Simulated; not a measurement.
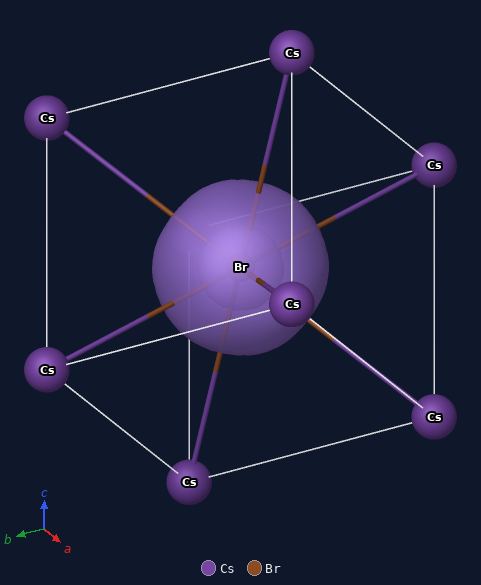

*CsBr. Isosurface of the electron localisation function at 0.75 (purple), seen at an oblique angle. Core shells and regions of very low density are left out. Sticks mark near contacts.*

Space group Pm-3m; a structure from a database of computed crystals, not necessarily the ambient phase; started from the database structure prototype, which need not be the ambient phase.

All numbers below come from DFT, PBEsol, plane waves, PAW.

The calculation's input:

```
crystal:
  lattice:
    - [4.32562222, 0.0, 0.0]
    - [0.0, 4.32562222, 0.0]
    - [0.0, 0.0, 4.32562222]
  atoms:
    - { symbol: Cs, position: [0.0, 0.0, 0.0] }
    - { symbol: Br, position: [0.5, 0.5, 0.5] }
kpoints:
  mp_grid: { grid: [6, 6, 6] }
hamiltonian:
  xc: pbesol
scf:
  occupations: { method: fermi_dirac, width: 0.03 }
relax:
  f_tol: 0.01
  cell: {}
  max_steps: 120
output:
  write_density: true
  write_potential: true
  elf: true
  volumetric_format: npy
```

Run with:

```sh
dft run input.yaml --threads 2 --pin off --max-ram 2211MiB --backend cpu --events-out ev --progress --plain --runs-dir out
```

Below, planes, directions and counts refer to the conventional cell (a = 4.24 Å, b = 4.24 Å, c = 4.24 Å, α = 90.00°, β = 90.00°, γ = 90.00°).

The fields are those of the run's last geometry, not of the input's.

Q: Describe the localisation domains.

A: At this value the surface marks out one region wrapped around Br (its valence shell), counted in one cell of 2 atoms. Any copies at cell faces, edges or corners count once. Along the contacts the grid gives the following. Cs–Br (3.67 Å): the ELF is about 0.05 at the midpoint (a largely ionic contact).

The PBEsol relaxation behind this (2 atoms in its input) took 3.5 s of wall time on 2 threads of Intel Xeon Platinum 8259CL (Skylake/Cascade Lake), with a peak memory of 0.41 GiB. The host was shared, so the time is rough. The program was a development build.
